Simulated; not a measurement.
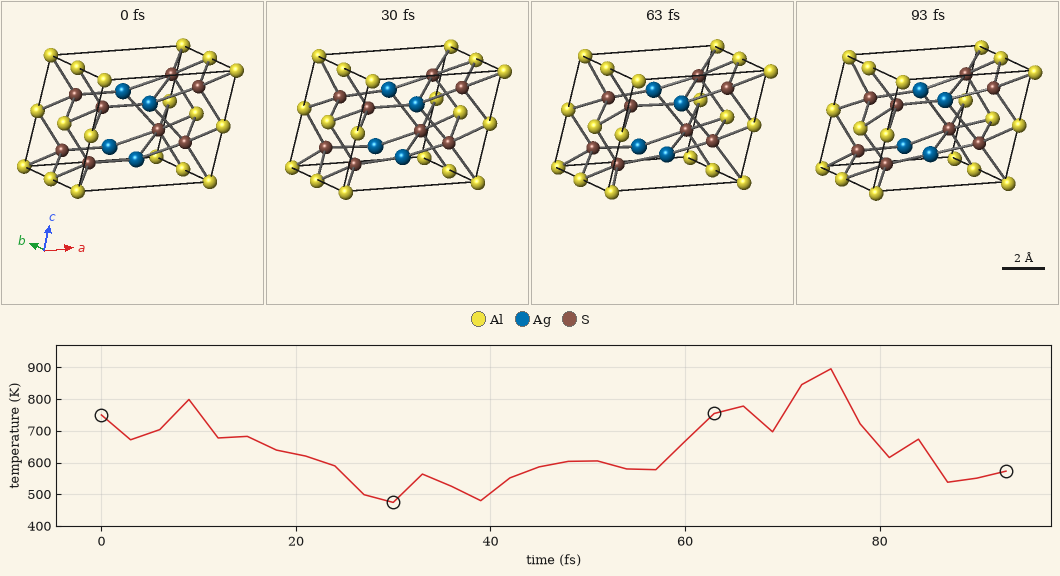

First-principles dynamics of a 16-atom cell of AlAgS₂ (set up in P3m1), 93 fs long. Frames and the history of the run. A ball-and-stick model of the simulation cell, seen slightly off an axis. Bonds to atoms that aren't drawn are left out.

The calculation used DFT PBE, scalar-relativistic, plane waves, PAW. Set-up: plane-wave cutoff 420 eV; k-point mesh 2 × 3 × 3; Fermi-Dirac smearing 0.0689 eV; volume 1.02 times that of the reference cell; Langevin thermostat (NVT); set temperature 800 K; time step 3 fs; friction 0.02 per fs.

Q: Describe the run.

A: The mean temperature in the second half is 667 K (standard deviation 104 K). The potential energy in the second half lies on average 33.6 meV per atom above the first frame. The mean pressure there is 2.4 GPa. In the second half of the run the atoms are, in the root-mean-square, this far from where they began (common drift taken out): Ag 0.23 Å, Al 0.18 Å, S 0.16 Å. The run lasts only 93 fs, too short to tell vibration from diffusion.

Time and hardware: the PBE dynamics run behind this (16 atoms in its input) needed 87 s on 4 threads (processor not recorded). Command: `dft run input.yaml --threads 4 --pin off --max-ram 5120MiB --backend cpu --events-out ev --progress --plain --runs-dir out`. The program was a development build.
